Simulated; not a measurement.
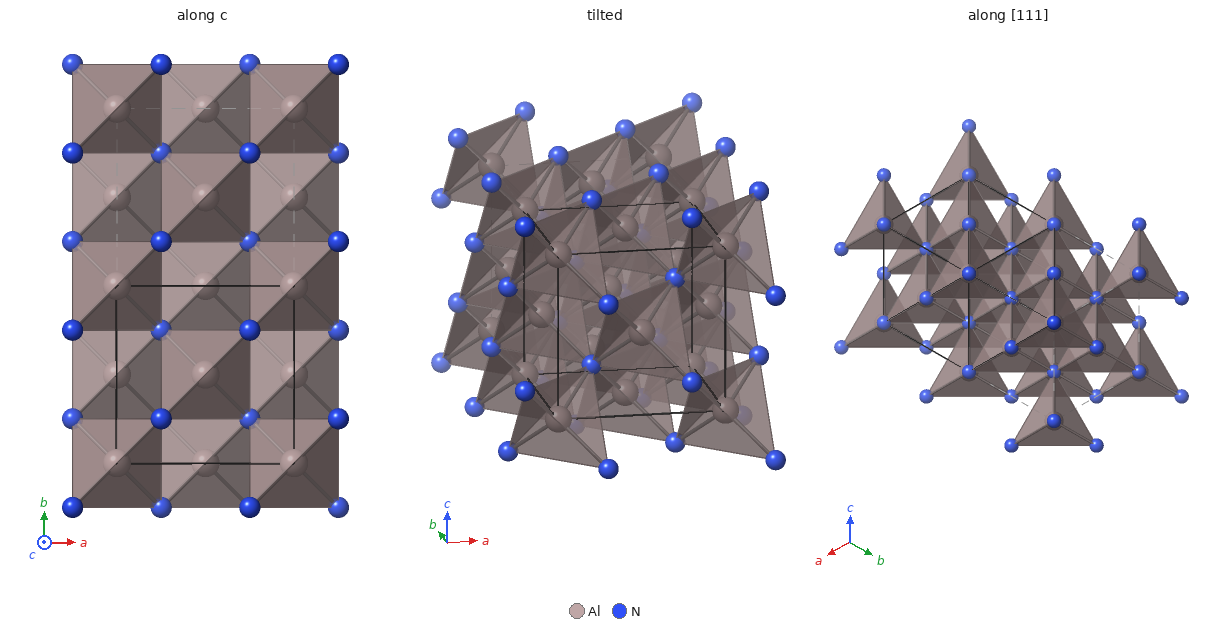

Polyhedral representation of a periodic structure, projected along the c axis, slightly off an axis and along [111]. The conventional unit cell (solid box) is repeated to 1×2×1 cells. Some atoms of the next cells are drawn as well. Cell: a = 4.360 Å, b = 4.360 Å, c = 4.360 Å, α = 90.00°, β = 90.00°, γ = 90.00°.

Characterise what is shown.

Its composition is AlN. The structure has F-43m (No. 216) symmetry and a face-centred cubic lattice. The prototype is zinc blende (sphalerite type). Cell content: 4 Al, 4 N, that is 4 formula units. The polyhedra are AlN4 tetrahedra; they share corners. The Al atoms are each bonded to four N in a tetrahedral arrangement at about 1.9 Å. The neighbours of N are four Al in a tetrahedral arrangement at about 1.9 Å. The bonds build a three-dimensional framework.

The starting point was a structure listed in the Materials Project. The cell was then strained or its atoms displaced on purpose. It went into a calculation with the program.

Run time: the PBE phonon run behind this took 27 s of wall time on one thread of Arm Neoverse V2, with a peak memory of 0.42 GiB. Launch command: `dft run input.yaml --threads 1 --pin off --max-ram 3072MiB --backend cpu --events-out ev --progress --plain --runs-dir out`. The host was shared, and the program was a development build.
